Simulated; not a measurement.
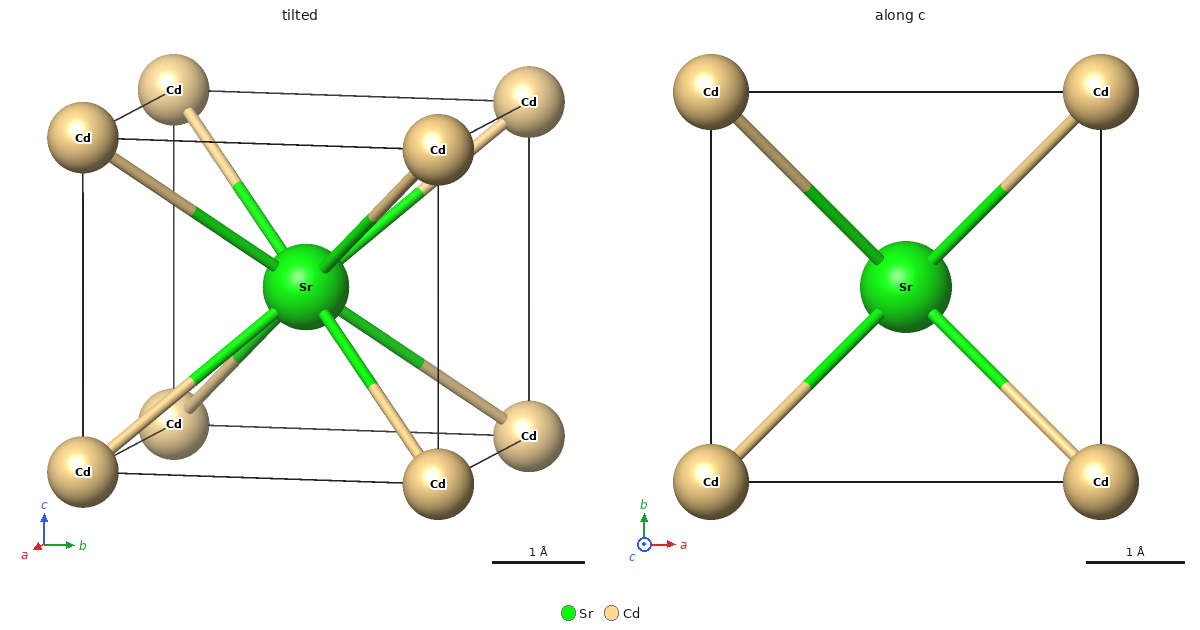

Drawn in the ball-and-stick manner and seen slightly off an axis and along the c axis. Thin lines show the conventional unit cell, with boundary atoms drawn in all their periodic places.

Caption:

- Composition: SrCd.
- It is primitive tetragonal, space group P4/mmm (No. 123).
- In the cell are 1 Sr, 1 Cd, which makes 1 formula unit.
- Around each Sr lie eight Cd and two Sr (about 3.4 Å to Cd, 3.7 Å to Sr). Each Cd has eight Sr in a cubic arrangement at about 3.4 Å.
- The bonds build a three-dimensional framework.

Starting structure: a structure as deposited in the Crystallography Open Database. The cell was then strained or its atoms displaced on purpose. The program was used for an electronic-structure calculation on it.

The PBEsol single point behind this (2 atoms in its input) took 10 s of wall time on one thread (processor not recorded). The program was a development build.
